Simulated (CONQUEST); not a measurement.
**Mg$_{2}$Ge: 7 runs along one coordinate**

System: Mg$_{2}$Ge (Fm-3m, 6 atoms in the cell).
Method: Kohn-Sham DFT of a periodic cell, PBEsol, PseudoDojo NC PBEsol, no spin polarisation (CONQUEST 1.3).

The 7 runs differ only in the geometry, by an even scaling of the cell at fixed fractional positions. The structure derives from an entry of the Crystallography Open Database.

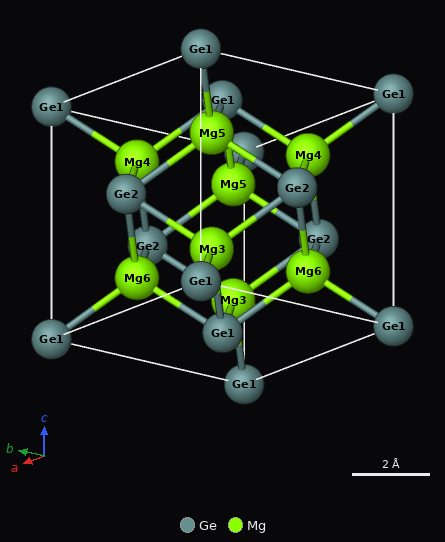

Figure 1. The structure of run 4 (ball-and-stick view of the cell 2 times as large as that of the calculation, set on its symmetry axes, seen at an oblique angle; atoms are numbered from 1 in the order of the input). An atom can appear more than once, as a periodic image.

## Input of run 4
```
IO.Title Mg2Ge
IO.Coordinates coords.dat
IO.FractionalAtomicCoords T
IO.Iprint 2
IO.Iprint_init 1
General.NumberOfSpecies 2
General.PseudopotentialType hamann
AtomMove.TypeOfRun static
AtomMove.FullStress T
Grid.PointsAlongX 48
Grid.PointsAlongY 48
Grid.PointsAlongZ 60
DM.SolutionMethod diagon
Diag.MPMesh T
Diag.GammaCentred T
Diag.MPMeshX 6
Diag.MPMeshY 6
Diag.MPMeshZ 4
Diag.kT 0.00183747
minE.SCTolerance 1e-6
SC.MaxIters 100
IO.AtomChargeOutput T
%block ChemicalSpeciesLabel
1 72.610 Ge
2 24.310 Mg
%endblock
```

Command:
```bash
OMP_NUM_THREADS=1 Conquest
```

Lattice vectors (Å) and fractional positions of run 4:
```
   4.509927    0.000000    0.000000
   0.000000    4.509927    0.000000
   0.000000    0.000000    6.378000
Ge  0.000000  0.000000  0.000000
Ge  0.500000  0.500000  0.500000
Mg  0.000000  0.500000  0.250000
Mg  0.500000  0.000000  0.750000
Mg  0.000000  0.500000  0.750000
Mg  0.500000  0.000000  0.250000
```

Run 6 has the same physical settings and fractional positions; its lattice vectors (Å) are:
```
   4.569275    0.000000    0.000000
   0.000000    4.569275    0.000000
   0.000000    0.000000    6.461931
```

## Results, with one run withheld

| run | volume per atom (Å³) | free energy per atom, from the lowest run given (meV) | pressure (GPa) | gap on the mesh (eV) |
| --- | --- | --- | --- | --- |
| 1 | 20.324 | 29.22 | 5.24 | 0.00 |
| 2 | 20.756 | 16.95 | 3.90 | 0.00 |
| 3 | 21.188 | 8.17 | 2.61 | 0.00 |
| 4 | 21.621 | 2.67 | 1.51 | 0.06 |
| 5 | 22.053 | 0.00 | 0.49 | 0.08 |
| 6 | 22.486 | ? | ? | ? |
| 7 | 22.918 | 2.21 | −1.25 | 0.11 |

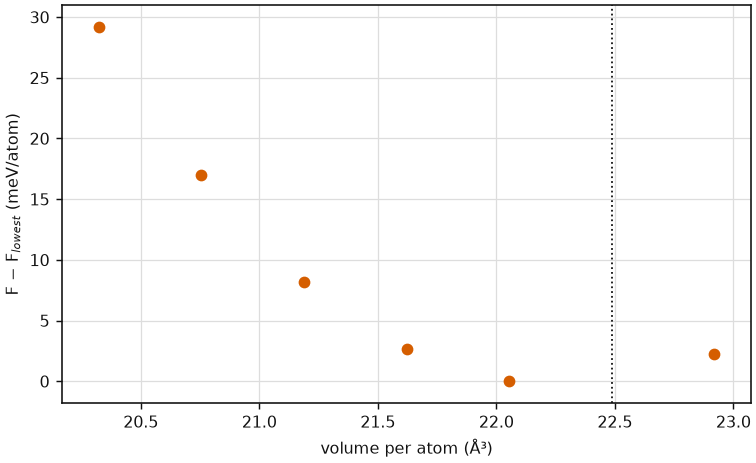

Figure 2. Free energy per atom of the runs given; the dotted line marks run 6.

What should run 6 give?

A cubic polynomial in V^(−2/3) (the Birch–Murnaghan form), fitted to the 6 runs given, misses them by at most 0.03 meV per atom. With x = V^(−2/3) − 0.12954 Å⁻², it reads F = 4.5004 + 2996 x + 4.6645e+05 x² + 7.8561e+05 x³ (meV per atom). At run 6 it gives −0.06 meV per atom, and the run itself gives −0.04. The slope of the fit gives a pressure −dF/dV of −0.43 GPa there, and the run prints −0.46 GPa. The fit has its minimum at 22.278 Å³ per atom, where V d²F/dV² gives 46.8 GPa: the bulk modulus at this level, since symmetry fixes the shape and the positions. The gap on the mesh lies between 0.00 eV (run 1) and 0.11 eV (run 7); run 6 has 0.09 eV. These are gaps of this functional on this mesh, which can miss the band edges; they aren't the measured gap.

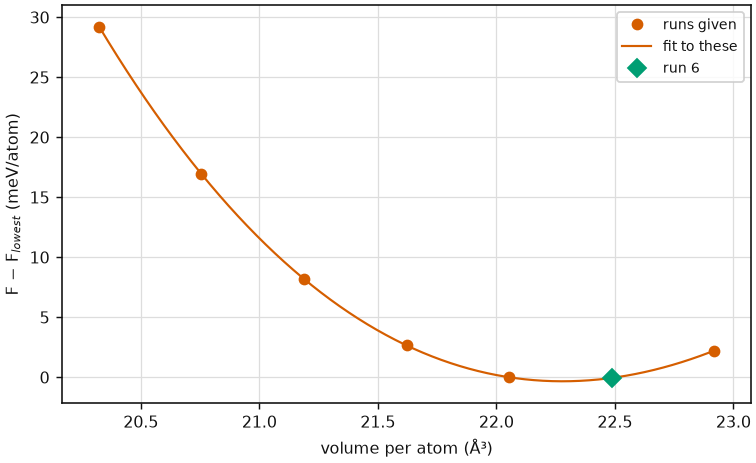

Figure 3. The fit and the withheld run.

## Some lines of the output (run 6)
```
[...]
          DFT Total Energy                 :      -415.569116340871062 Ha
          Free Energy (E-TS)               :      -415.593990449703881 Ha
          DFT Total Energy                 :      -415.589927699201212 Ha
          Free Energy (E-TS)               :      -415.590955939639059 Ha
          DFT Total Energy                 :      -415.590622316221015 Ha
          Free Energy (E-TS)               :      -415.590787331431500 Ha
          DFT Total Energy                 :      -415.590657193574714 Ha
          Free Energy (E-TS)               :      -415.590787684895702 Ha
          DFT Total Energy                 :      -415.590658661448515 Ha
          Free Energy (E-TS)               :      -415.590787821295180 Ha
          DFT Total Energy                 :      -415.590658602362566 Ha
      | Free Energy as E-TS      =      -415.590787821295180 Ha
      |* DFT total energy        =      -415.590658602362566 Ha
    force: Average pressure:     -0.45895582 GPa
```

Notes: With a small basis of atomic orbitals these values can differ much from converged plane-wave results.

Run times: 7 timed runs behind this (PBEsol equation of state) took 44 to 50 s of wall time each (median 46 s), on one thread of Intel Xeon 6975P-C (Granite Rapids). The hosts were shared with other jobs, which can slow a run.
